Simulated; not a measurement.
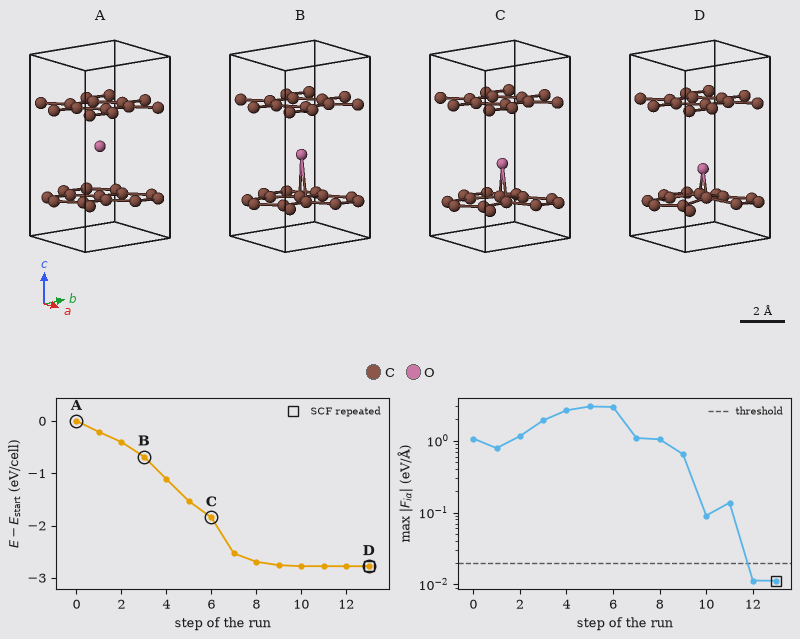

Frames of a relaxation of a defect cell of composition C$_{28}$O, marked on the history of the run. Style: ball-and-stick. Shown: the cell of the calculation (origin shifted), slightly off an axis.

Case: O interstitial, charge +0, atoms relaxed.

All numbers below come from an electronic-structure code, DFT PBE, scalar-relativistic, plane waves, PAW.

Input
```yaml
crystal:
  lattice:
    - [1.2332663983, -6.4082401833, 0.0]
    - [4.9330655932, 4.2721601222, 0.0]
    - [0.0, 0.0, 8.4654490661]
  atoms:
    - { symbol: C, position: [0.8571428571, 0.2857142857, 0.25] }
    - { symbol: C, position: [0.4285714286, 0.1428571429, 0.25] }
    - { symbol: C, position: [0.0, 0.0, 0.25] }
    - { symbol: C, position: [0.7142857143, 0.5714285714, 0.25] }
    - { symbol: C, position: [0.2857142857, 0.4285714286, 0.25] }
    - { symbol: C, position: [0.5714285714, 0.8571428571, 0.25] }
    - { symbol: C, position: [0.1428571429, 0.7142857143, 0.25] }
    - { symbol: C, position: [0.8571428571, 0.2857142857, 0.75] }
    - { symbol: C, position: [0.4285714286, 0.1428571429, 0.75] }
    - { symbol: C, position: [0.0, 0.0, 0.75] }
    - { symbol: C, position: [0.7142857143, 0.5714285714, 0.75] }
    - { symbol: C, position: [0.2857142857, 0.4285714286, 0.75] }
    - { symbol: C, position: [0.5714285714, 0.8571428571, 0.75] }
    - { symbol: C, position: [0.1428571429, 0.7142857143, 0.75] }
    - { symbol: C, position: [0.6666666667, 0.3333333333, 0.25] }
    - { symbol: C, position: [0.2380952381, 0.1904761905, 0.25] }
    - { symbol: C, position: [0.8095238095, 0.0476190476, 0.25] }
    - { symbol: C, position: [0.5238095238, 0.619047619, 0.25] }
    - { symbol: C, position: [0.0952380952, 0.4761904762, 0.25] }
    - { symbol: C, position: [0.380952381, 0.9047619048, 0.25] }
    - { symbol: C, position: [0.9523809524, 0.7619047619, 0.25] }
    - { symbol: C, position: [0.9047619048, 0.5238095238, 0.75] }
    - { symbol: C, position: [0.4761904762, 0.380952381, 0.75] }
    - { symbol: C, position: [0.0476190476, 0.2380952381, 0.75] }
    - { symbol: C, position: [0.7619047619, 0.8095238095, 0.75] }
    - { symbol: C, position: [0.3333333333, 0.6666666667, 0.75] }
    - { symbol: C, position: [0.619047619, 0.0952380952, 0.75] }
    - { symbol: C, position: [0.1904761905, 0.9523809524, 0.75] }
    - { symbol: O, position: [0.8219323048, 0.0445699018, 0.5259752479] }
basis:
  ecutwfc: 420
  xc_grid: 2
kpoints:
  mp_grid: { grid: [4, 4, 3], shift: [0.0, 0.0, 0.0] }
hamiltonian:
  xc: pbe
scf:
  occupations: { method: gaussian, width: 0.1 }
output:
  forces: true
  stress: false
  eigenvalues: true
  write_density: true
  write_potential: true
  elf: true
  volumetric_format: npy
relax:
  adjacent_minimum: "off"
  f_tol: 0.02
  max_steps: 60
```

Command:
```bash
dft run input.yaml --threads 4 --pin off --max-ram 10240MiB --backend cpu --events-out ev --progress --plain --runs-dir out
```

> Describe the path.

After 12 accepted moves (13 points after the start) the energy has fallen by 2.777 eV per cell of the calculation. The largest force component goes from 1.1 to 0.011 eV/Å. 1 step only repeated the SCF at the same geometry. O29 moves most: 1.17 Å roughly along [1 0 −1]. Largest moves by element: O 1.17 Å, C 0.23 Å. The cell stays as it was. Near-neighbour distances that change, for instance: C3–O29 2.689 → 1.463 Å, C17–O29 2.338 → 1.463 Å, C3–C17 1.424 → 1.497 Å, C1–C17 1.424 → 1.462 Å. New near contacts form, among them: C17–O29 (2.34 → 1.46 Å), C3–O29 (2.69 → 1.46 Å). From step 0 to 3: O29 moves most (0.50 Å), energy −0.680 eV per cell of the calculation. From step 3 to 6: O29 moves most (0.43 Å), energy −1.165 eV per cell of the calculation. From step 6 to 13: O29 moves most (0.26 Å), energy −0.933 eV per cell of the calculation.

Limits of the set-up: the periodic images lie only 6.5 Å apart, so the values are limited by the cell's size.

Run time: a run of the PBE relaxation behind this (29 atoms in its input) took 4.2 min (wall time) on 4 threads of Intel Xeon Platinum 8488C (Sapphire Rapids), with a peak memory of 1.3 GiB. The host was shared, so the time is rough. The program was a development build.
